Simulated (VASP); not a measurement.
# Geometry relaxation of Al (part 2 of 2)

Continued. System: Al (Fm-3m, 1 atom in the cell). Method: Kohn-Sham DFT of a periodic cell, SCAN, VASP PAW PBE potentials, recommended, no spin polarisation (VASP 6.6.1); cutoff 220 eV, 11×11×11 k-mesh, fermi-dirac of 0.05 eV. The structure derives from an entry of the Crystallography Open Database. Some settings of this run were made unusual or wrong on purpose.

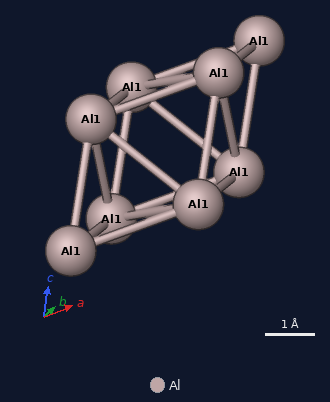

Fig. 1: The geometry at step 1 of the log (ball-and-stick view of the cell of the calculation, seen slightly off an axis; atoms are numbered from 1 in the order of the input).

## Parts of OUTCAR, continued
```
   k-points           NKPTS =     56   k-points in BZ     NKDIM =     56   number of bands    NBANDS=      5
   number of dos      NEDOS =    301   number of ions     NIONS =      1
   total plane-waves  NPLWV =   1000
   dimension x,y,z NGX =    10 NGY =   10 NGZ =   10
   dimension x,y,z NGXF=    20 NGYF=   20 NGZF=   20
   ions per type =               1
   NGX,Y,Z   is equivalent  to a cutoff of   5.81,  5.81,  5.81 a.u.
   NGXF,Y,Z  is equivalent  to a cutoff of  11.61, 11.61, 11.61 a.u.
 SYSTEM =  unknown system
   PREC   = normal    normal or accurate (medium, high low for compatibility)
   ISTART =      0    job   : 0-new  1-cont  2-samecut
   ICHARG =      2    charge: 1-file 2-atom 10-const
   ISPIN  =      1    spin polarized calculation?
   LNONCOLLINEAR =      F non collinear calculations
   LSORBIT =      F    spin-orbit coupling
   LASPH  =      T    aspherical Exc in radial PAW
   ENCUT  =  220.0 eV  16.17 Ry    4.02 a.u.   3.46  3.46  3.46*2*pi/ulx,y,z
   NELM   =     56;   NELMIN=  2; NELMDL= -5     # of ELM steps
   EDIFF  = 0.1E-06   stopping-criterion for ELM
   LREAL  =      F    real-space projection
   EDIFFG = -.1E-01   stopping-criterion for IOM
   NSW    =     30    number of steps for IOM
   IBRION =      2    ionic relax: 0-MD 1-quasi-New 2-CG
   NFREE  =      1    steps in history (QN), initial steepest desc. (CG)
   ISIF   =      3    stress and relaxation
   ISYM   =      2    0-nonsym 1-usesym 2-fastsym
   POTIM  = 0.5000    time-step for ionic-motion
   TEBEG  =    0.0;   TEEND  =   0.0 temperature during run
   PSTRESS=    0.0 pullay stress
   NELECT =       3.0000    total number of electrons
   NUPDOWN=      -1.0000    fix difference up-down
   EMIN   =  10.00;   EMAX   =-10.00  energy-range for DOS
   EFERMI =   0.00;   METHOD = LEGACY
   ISMEAR =    -1;   SIGMA  =   0.05  broadening in eV -4-tet -1-fermi 0-gaus
   EFERMI_NEDOS =   21; number of points for ismear=-14 and -15
   IALGO  =     38    algorithm
   IMIX   =      4    mixing-type and parameters
     AMIX     =   0.40;   BMIX     =  1.00
     AMIX_MAG =   1.60;   BMIX_MAG =  1.00
  volume/ion in A,a.u.               =      16.60       112.04
  Fermi-wavevector in a.u.,A,eV,Ry     =   0.925526  1.748991 11.654733  0.856599
  Thomas-Fermi vector in A             =   2.051390
   LORBIT       =      0    0 simple, 1 ext, 2 COOP (PROOUT), +10 PAW based schemes
   METAGGA = SCAN    functional components
   LHFCALC =     F    Hartree Fock is set to
   AEXX    =    0.0000 exact exchange contribution
   IVDW    =     0    specifies the selected vdW correction
   LEPSILON=     F    determine dielectric tensor
   LRPA    =     F    only Hartree local field effects (RPA)
 conjugate gradient relaxation of ions
 non-spin polarized calculation
  energy-cutoff  :      220.00
  volume of cell :       16.60
 maximum number of plane-waves:       129
   NGX =  7   NGY =  7   NGZ =  7

--------------------------------------- Ionic step        1  -------------------------------------------

 number of electron       3.0000000 magnetization

 Free energy of the ion-electron system (eV)
  ---------------------------------------------------
  ext. energy  EPLUGINS =         0.00000000
  ---------------------------------------------------
  free energy    TOTEN  =        -7.73603929 eV

  energy without entropy =       -7.73253033  energy(sigma->0) =       -7.73428481

------------------------ aborting loop because EDIFF is reached ----------------------------------------

  FORCE on cell =-STRESS in cart. coord.  units (eV):
  Direction    XX          YY          ZZ          XY          YZ          ZX
  --------------------------------------------------------------------------------------
  -------------------------------------------------------------------------------------
  Total       -0.2327732     -0.2327732     -0.2327732      0.0000000      0.0000000      0.0000000
  in kB      -22.4628068    -22.4628068    -22.4628068      0.0000000      0.0000000      0.0000000
  external PRESSURE =     -22.4628068 kB  Pullay stress =       0.0000000 kB

 VOLUME and BASIS-vectors are now :
 -----------------------------------------------------------------------------
  energy-cutoff  :      220.00
  volume of cell :       16.60
      direct lattice vectors                 reciprocal lattice vectors
     0.000000000  2.024805000  2.024805000    -0.246937359  0.246937359  0.246937359
     2.024805000  0.000000000  2.024805000     0.246937359 -0.246937359  0.246937359
     2.024805000  2.024805000  0.000000000     0.246937359  0.246937359 -0.246937359

 POSITION                                       TOTAL-FORCE (eV/Angst)
 -----------------------------------------------------------------------------------
      0.00000      0.00000      0.00000        -0.000000      0.000000      0.000000
 -----------------------------------------------------------------------------------
    total drift:                               -0.000000     -0.000000     -0.000000

  FREE ENERGIE OF THE ION-ELECTRON SYSTEM (eV)
  ---------------------------------------------------
  free  energy   TOTEN  =        -7.7360392882 eV

  energy  without entropy=       -7.7325303305  energy(sigma->0) =       -7.73428481

--------------------------------------- Ionic step        2  -------------------------------------------

 number of electron       3.0000000 magnetization

------------------------ aborting loop because EDIFF is reached ----------------------------------------

  FORCE on cell =-STRESS in cart. coord.  units (eV):
  Direction    XX          YY          ZZ          XY          YZ          ZX
  --------------------------------------------------------------------------------------
  -------------------------------------------------------------------------------------
  Total        0.0228033      0.0228033      0.0228033      0.0000000     -0.0000000      0.0000000
  in kB        2.2763632      2.2763632      2.2763632      0.0000000     -0.0000000      0.0000000
  external PRESSURE =       2.2763632 kB  Pullay stress =       0.0000000 kB

 VOLUME and BASIS-vectors are now :
 -----------------------------------------------------------------------------
  energy-cutoff  :      220.00
  volume of cell :       16.05
      direct lattice vectors                 reciprocal lattice vectors
     0.000000000  2.002067252  2.002067252    -0.249741860  0.249741860  0.249741860
     2.002067252  0.000000000  2.002067252     0.249741860 -0.249741860  0.249741860
     2.002067252  2.002067252 -0.000000000     0.249741860  0.249741860 -0.249741860

 POSITION                                       TOTAL-FORCE (eV/Angst)
 -----------------------------------------------------------------------------------
      4.00413      2.00207      2.00207         0.000000      0.000000      0.000000
 -----------------------------------------------------------------------------------
    total drift:                               -0.000000     -0.000000      0.000000

  FREE ENERGIE OF THE ION-ELECTRON SYSTEM (eV)
  ---------------------------------------------------
  free  energy   TOTEN  =        -7.7397225848 eV

  energy  without entropy=       -7.7363651075  energy(sigma->0) =       -7.73804385

--------------------------------------- Ionic step        3  -------------------------------------------

 number of electron       3.0000000 magnetization

 Free energy of the ion-electron system (eV)
  ---------------------------------------------------
  ext. energy  EPLUGINS =         0.00000000
  ---------------------------------------------------
  free energy    TOTEN  =        -7.73975061 eV

  energy without entropy =       -7.73638456  energy(sigma->0) =       -7.73806758

 E-fermi :   8.2681     XC(G=0): -10.6536     alpha+bet :-15.2513

 val. band max:        8.1956970658   @ k =  -0.4545   0.3636   0.0000
 cond. band min:       8.3187757740   @ k =   0.4545   0.1818   0.0909
 fundamental gap:      0.1230787082
 Fermi energy:         8.2680865114

 k-point     1 :       0.0000    0.0000    0.0000
  band No.  band energies     occupation
      1      -3.3825      2.00000
      2      21.5655      0.00000
      3      21.5664      0.00000
      4      21.5664      0.00000
      5      23.1865      0.00000

 k-point     2 :       0.0909    0.0000    0.0000
  band No.  band energies     occupation
      1      -3.1473      2.00000
      2      18.4541      0.00000
      3      20.8927      0.00000
      4      20.8929      0.00000
      5      23.7210      0.00000

 k-point     3 :       0.1818    0.0000    0.0000
  band No.  band energies     occupation
      1      -2.4438      2.00000
      2      14.6116      0.00000
      3      20.1352      0.00000
      4      20.1359      0.00000
      5      23.3964      0.00000

 k-point     4 :       0.2727    0.0000    0.0000
  band No.  band energies     occupation
      1      -1.2792      2.00000
      2      11.0134      0.00000
      3      19.7106      0.00000
      4      19.7116      0.00000
      5      23.1295      0.00000

 k-point     5 :       0.3636    0.0000    0.0000
  band No.  band energies     occupation
      1       0.3356      2.00000
      2       7.7618      1.99992
      3      19.6618      0.00000
      4      19.6630      0.00000
      5      21.8758      0.00000

 [... the levels of 18 k-points are left out ...]

 k-point    24 :      -0.1818    0.1818    0.0000
  band No.  band energies     occupation
      1      -0.8931      2.00000
      2      12.2724      0.00000
      3      13.8435      0.00000
      4      20.7823      0.00000
      5      22.7873      0.00000

 [... further k-points ...]

------------------------ aborting loop because EDIFF is reached ----------------------------------------

  FORCE on cell =-STRESS in cart. coord.  units (eV):
  Direction    XX          YY          ZZ          XY          YZ          ZX
  --------------------------------------------------------------------------------------
  -------------------------------------------------------------------------------------
  Total        0.0008609      0.0008609      0.0008609      0.0000000      0.0000000     -0.0000000
  in kB        0.0857016      0.0857016      0.0857016      0.0000000      0.0000000     -0.0000000
  external PRESSURE =       0.0857016 kB  Pullay stress =       0.0000000 kB

 VOLUME and BASIS-vectors are now :
 -----------------------------------------------------------------------------
  energy-cutoff  :      220.00
  volume of cell :       16.09
      direct lattice vectors                 reciprocal lattice vectors
     0.000000000  2.003922091  2.003922091    -0.249510698  0.249510698  0.249510698
     2.003922091  0.000000000  2.003922091     0.249510698 -0.249510698  0.249510698
     2.003922091  2.003922091 -0.000000000     0.249510698  0.249510698 -0.249510698

 POSITION                                       TOTAL-FORCE (eV/Angst)
 -----------------------------------------------------------------------------------
      0.00000      0.00000      0.00000         0.000000      0.000000      0.000000
 -----------------------------------------------------------------------------------
    total drift:                                0.000000      0.000000     -0.000000

  FREE ENERGIE OF THE ION-ELECTRON SYSTEM (eV)
  ---------------------------------------------------
  free  energy   TOTEN  =        -7.7397506081 eV

  energy  without entropy=       -7.7363845574  energy(sigma->0) =       -7.73806758

 reached required accuracy - stopping structural energy minimisation
```

## CONTCAR
```
Al
   1.00000000000000
     0.0000000000000000    2.0039220907823889    2.0039220907823889
     2.0039220907823889    0.0000000000000000    2.0039220907823889
     2.0039220907823889    2.0039220907823889   -0.0000000000000000
  Al
     1
Direct
     0.0000000000000000    0.0000000000000000    0.0000000000000000

  0.00000000E+00  0.00000000E+00  0.00000000E+00
```

## Trajectory as extended XYZ (Å, eV, eV/Å), 3 frames, from step=0 to step=2
```
1
Lattice="0.0000 2.0248 2.0248 2.0248 0.0000 2.0248 2.0248 2.0248 0.0000" Properties=species:S:1:pos:R:3:forces:R:3 step=0 energy=-7.73604
Al    0.0000    0.0000    0.0000    0.0000   0.0000   0.0000
1
Lattice="0.0000 2.0021 2.0021 2.0021 0.0000 2.0021 2.0021 2.0021 -0.0000" Properties=species:S:1:pos:R:3:forces:R:3 step=1 energy=-7.73972
Al    4.0041    2.0021    2.0021    0.0000   0.0000   0.0000
1
Lattice="0.0000 2.0039 2.0039 2.0039 0.0000 2.0039 2.0039 2.0039 -0.0000" Properties=species:S:1:pos:R:3:forces:R:3 step=2 energy=-7.73975
Al    0.0000    0.0000    0.0000    0.0000   0.0000   0.0000
```

This output came from the following input.

## INCAR
```
  ALGO = Normal
  EDIFF = 1E-7
  EDIFFG = -0.01
  ENCUT = 220
  IBRION = 2
  ISIF = 3
  ISMEAR = -1
  LASPH = T
  LCHARG = F
  LMIXTAU = T
  LREAL = F
  LWAVE = F
  METAGGA = SCAN
  NELM = 56
  NSW = 30
  PREC = Normal
  SIGMA = 0.05
```

## KPOINTS
```
k-points
0
Gamma
  11 11 11
```

## POSCAR
```
Al
1.0
    0.0000000000      2.0248050000      2.0248050000
    2.0248050000      0.0000000000      2.0248050000
    2.0248050000      2.0248050000      0.0000000000
Al
1
Direct
    0.0000000000      0.0000000000      0.0000000000
```

Launched with:
```bash
cat potpaw_PBE.64/Al/POTCAR > POTCAR
mpirun -np 1 vasp_std > vasp.out
```

## Outcome

| quantity | value |
| --- | --- |
| outcome | converged |
| space group (tolerance 0.01 Å) | Fm-3m (225) |
| electrons treated | 3 |
| free energy | −7.7398 eV |
| Fermi energy | 8.268 eV |
| gap on the k-point mesh | none (metallic) |
| pressure | 0.01 GPa |
| final volume | 16.09 Å³ |
| largest force (length of the vector) at the end | under 0.001 eV/Å |
| final cell | a = 2.834 Å, b = 2.834 Å, c = 2.834 Å, α = 60.00°, β = 60.00°, γ = 60.00° |
| hardware | 1 thread of Intel Xeon (Sapphire Rapids), 64 GiB of memory available, shared host |

Some settings of this run were drawn to be unusual or wrong (NELM set to 56; NSW set to 30; ENCUT set to 220; PREC set to Normal). It converged; results that depend on the unusual settings are not reference values.
